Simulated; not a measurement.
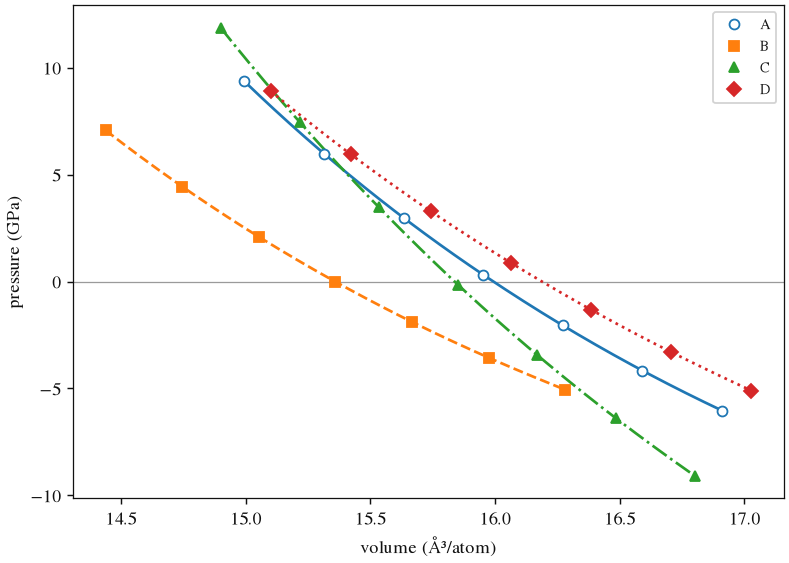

The plot gives the computed pressure against volume, with one curve for each compound, for GePd, SnO, TiAl and TiMo (all in space group Pm-3m (No. 221)). The labels are replaced by letters.

How it was computed, with an electronic-structure code: plane-wave DFT, no spin polarisation; energies at scaled volumes of the given cell, shape and fractions fixed, counted from the fit's minimum, third-order Birch-Murnaghan fit. Level: PBE.

occupations Fermi–Dirac; smearing width 0.05 eV; potentials built-in PAW; wave cutoff 420 eV; density cutoff 1680 eV.

Q: Which letter stands for which compound?

A: A: GePd; B: SnO; C: TiMo; D: TiAl.

Cost: 4 timed runs behind this (PBE equation of state; inputs of 2 atoms) took 5.6 to 7.1 s of wall time each, on one thread of Intel Xeon at 2.3 GHz. The hosts were shared with other jobs. The program was a development build.
